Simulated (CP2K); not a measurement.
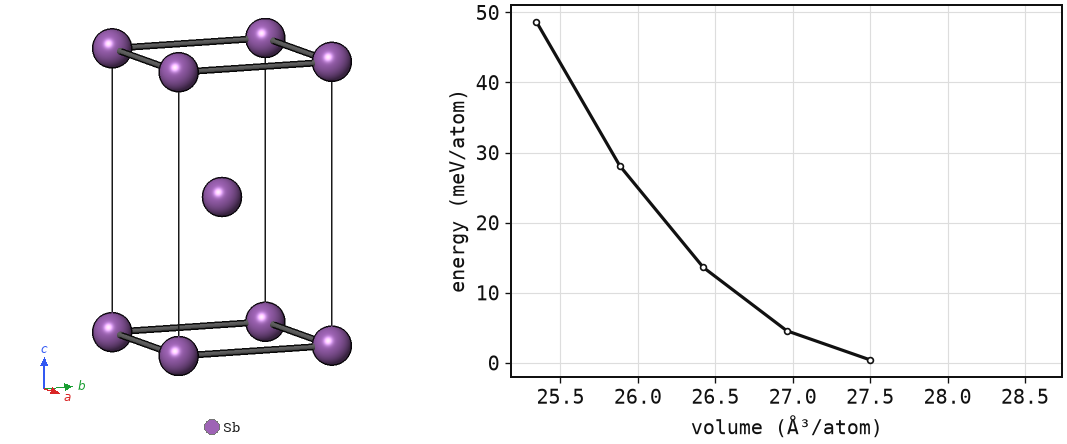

The plot gives the computed energy against volume for Sb, space group I4/mmm (No. 139). The conventional cell is drawn beside the plot.

Cell as given: a = 3.511 Å, b = 3.511 Å, c = 3.511 Å, α = 126.63°, β = 126.63°, γ = 78.85°; 1 atom.

Calculation (CP2K 2026.2): DFT in Gaussian orbitals with a plane-wave density, no spin polarisation; energies at scaled volumes of the given cell, shape and fractions fixed, counted from the fit's minimum, third-order Birch-Murnaghan fit. Level: PBEsol.

k mesh 12×12×12; occupations Fermi–Dirac; smearing width 0.05 eV; potentials GTH PBE with UZH TZVP basis; density cutoff 6123 eV; program settings ngrids 4, basis sets Sb TZVP-MOLOPT-PBE-GTH-q5, cutoff ry 450 Ry, rel cutoff ry 60 Ry.

The points at volume 28.04 Å³/atom and 28.58 Å³/atom are left out of the plot. What values does the calculation give there?

```
volume (Å³/atom)  energy (meV/atom)
           28.04               0.64
           28.58               4.79
```

Caveats: the atomic fractions, and in a volume scan the shape, are frozen while scaling, which makes layered, chain and framework solids too stiff.

Timing: the PBEsol equation of state behind this needed 89 s on one thread of Arm Neoverse V2. The host was shared with other jobs.
